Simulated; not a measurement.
CoSi2

Input file:

```
crystal:
  lattice:
    - [3.8492742244, 2.6807e-06, 0.0059788128]
    - [-1.9246347906, 3.3335706049, -0.0059788128]
    - [-1.920004955, 1.1085153776, 3.0173031139]
  atoms:
    - { symbol: Co, position: [0.0, 0.0, 0.0] }
    - { symbol: Si, position: [0.7458816676, 0.2541183324, 0.2394197014] }
    - { symbol: Si, position: [0.2541183324, 0.7458816676, 0.7605802986] }
basis:
  ecutwfc: 500
kpoints:
  mp_grid: { grid: [9, 9, 12] }
hamiltonian:
  xc: r2scan
scf:
  occupations: { method: gaussian, width: 0.1 }
output:
  forces: true
  stress: true
  eigenvalues: true
  write_density: true
  write_potential: true
  elf: true
  volumetric_format: npy
```

Run with:

```sh
dft run input.yaml --threads 8 --pin off --max-ram 20480MiB --backend cpu --events-out ev --progress --plain --runs-dir out
```

Below, planes, directions and counts refer to the conventional cell (a = 3.85 Å, b = 3.85 Å, c = 9.06 Å, α = 90.18°, β = 89.82°, γ = 120.00°).

Space group R-3m (the run itself found C2/m); a structure from a database of computed crystals, not necessarily the ambient phase; changed on purpose from its base cell (band edges of the strained film's bulk); computed pressure about −6 GPa in this cell; computed without spin polarisation.

The calculation used DFT r2SCAN, scalar-relativistic, plane waves, PAW.

In a PAW calculation such maps are meaningful between the atoms, not at the nuclei.

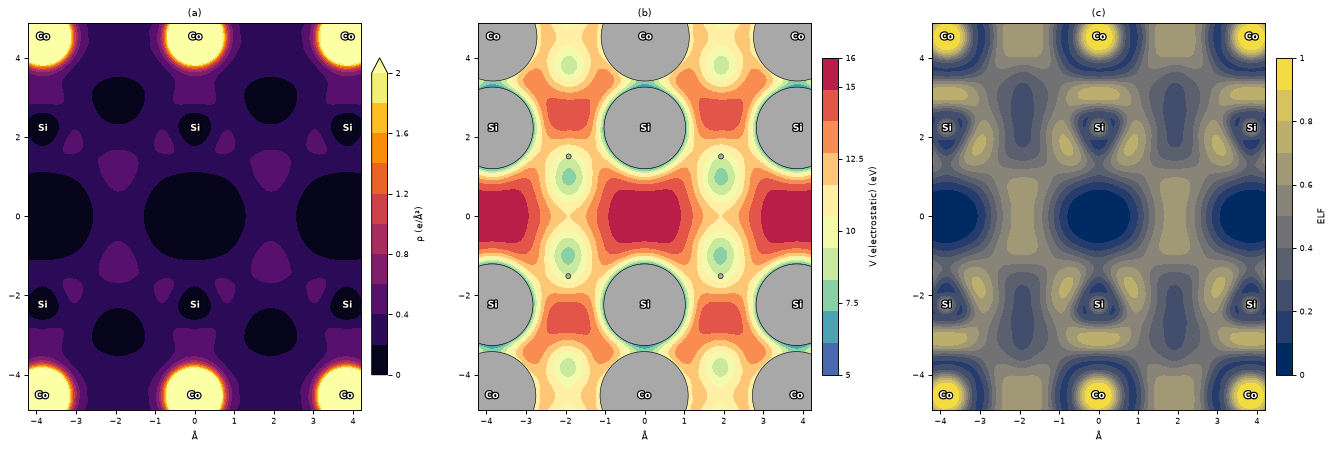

Figure 1. (a) valence electron density; (b) electrostatic potential energy of an electron; (c) electron localisation function on the (010) plane of the conventional cell. Grey discs cover the atomic cores in the potential map.

> What does the map show?

Atoms in the plane: Co and Si. Co–Si (2.30 Å): ρ at the midpoint is about 0.51 e/Å³; the ELF peaks at about 0.75 in the valence shell of Si, 0.9 Å from its nucleus, and is about 0.55 at the midpoint. Between the atoms the lowest density in this plane is 0.03 e/Å³. The features right at Co lie inside the PAW spheres, where the map follows smoothed inner orbitals and isn't to be read closely. Outside the cores the potential energy rises away from the atoms and is highest about 2.2 Å from the nearest atoms; its zero is arbitrary.

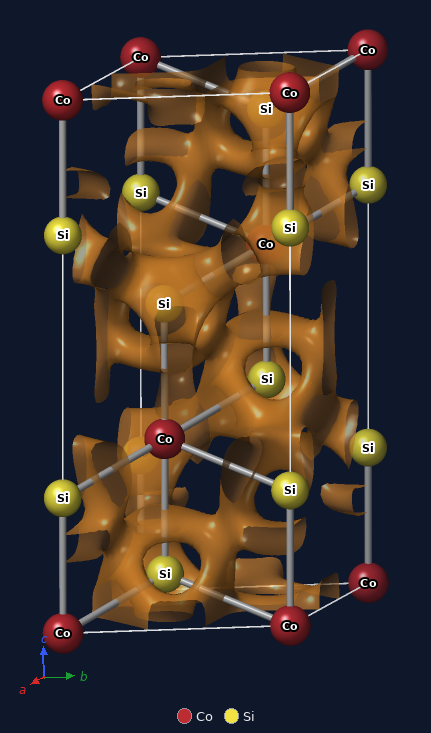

Figure 2. Isosurface of the electron localisation function at 0.6 (orange), seen slightly off an axis. Only the valence region is drawn (cores and ρ < 0.01 e/Å³ removed). Sticks mark near contacts.

> Identify the bonds, lone pairs and shells in this picture.

The ELF exceeds this value in one network that runs through the whole crystal, counted in one cell of 9 atoms. Any copies at cell faces, edges or corners count once. Along the contacts the grid gives the following. Co–Si (2.34 Å): the ELF peaks at about 0.75 in the valence shell of Si, 0.9 Å from its nucleus, and is about 0.50 at the midpoint.

> Does the calculation make it a metal, or give it a gap?

It is metallic or semimetallic at this level of theory: no gap opens.

Timing: the r2SCAN single point behind this (3 atoms in its input) needed 23 s (wall time) on 8 threads of Intel Xeon at 2.1 GHz (Emerald Rapids), with a peak memory of 0.67 GiB. The host was shared with other jobs. The program was a development build.
